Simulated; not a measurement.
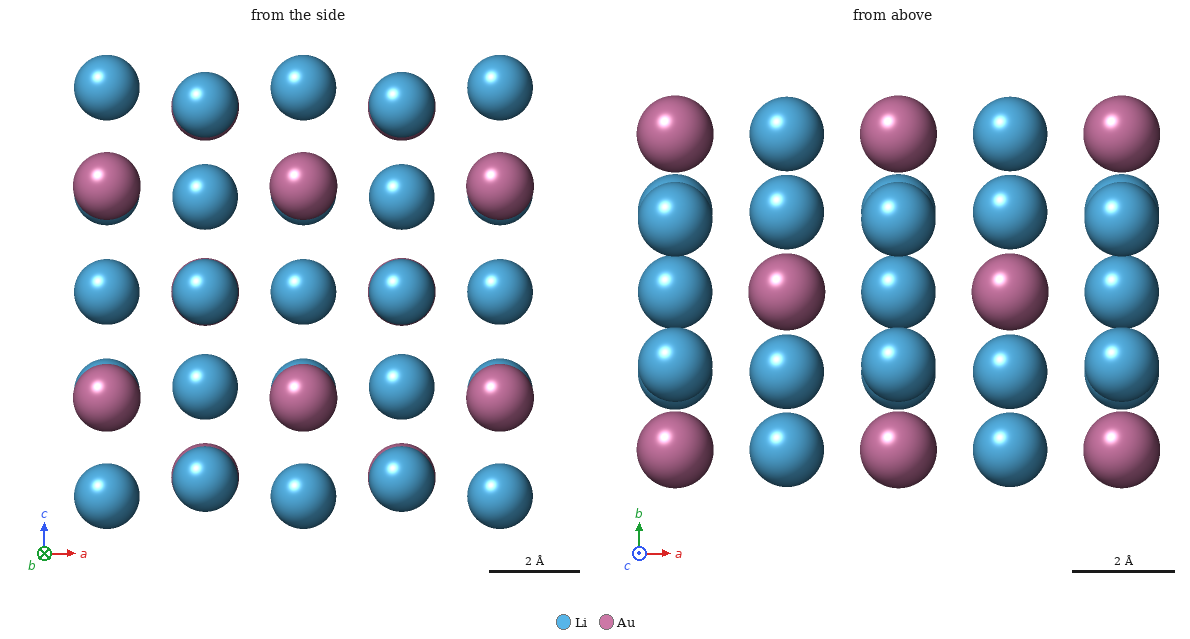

A spheres-only picture of a periodic slab, seen from the side and from above. The surface normal points up in side views; the vacuum is left out. 2×1 cells are drawn in the plane, with atoms at the edges repeated.

The cell holds 15 Li, 5 Au. The slab was cut from bulk Li3Au (Fm-3m).

Question: Read the thickness off the scale bar.

Answer: About 9 Å from the lowest to the highest atom.

Question: Which lattice plane is parallel to the surface?

Answer: (1 1 0).

Computational set-up: unnamed code, DFT PBEsol, scalar-relativistic, plane waves, PAW, a cutoff energy of 420 eV, Brillouin-zone sampling on an 8×6×1 mesh, Gaussian smearing of 0.1 eV, no spin polarisation.

Question: Predict the work functions of both surfaces.

Answer: 3.32 eV on both faces.

Its origin is a structure based on an entry of the Crystallography Open Database, from which, or from its relaxed cell, a slab was cut. The atoms were relaxed in a fixed cell with DFT PBEsol, scalar-relativistic, plane waves, PAW.

The PBEsol relaxation behind this (20 atoms in its input) took 4.2 min on 4 threads of Arm Neoverse V1, with a peak memory of 1.9 GiB. Launch command: `dft run input.yaml --threads 4 --pin off --max-ram 10240MiB --backend cpu --events-out ev --progress --plain --runs-dir out`. The host was shared, so the time is rough. The program was a development build.
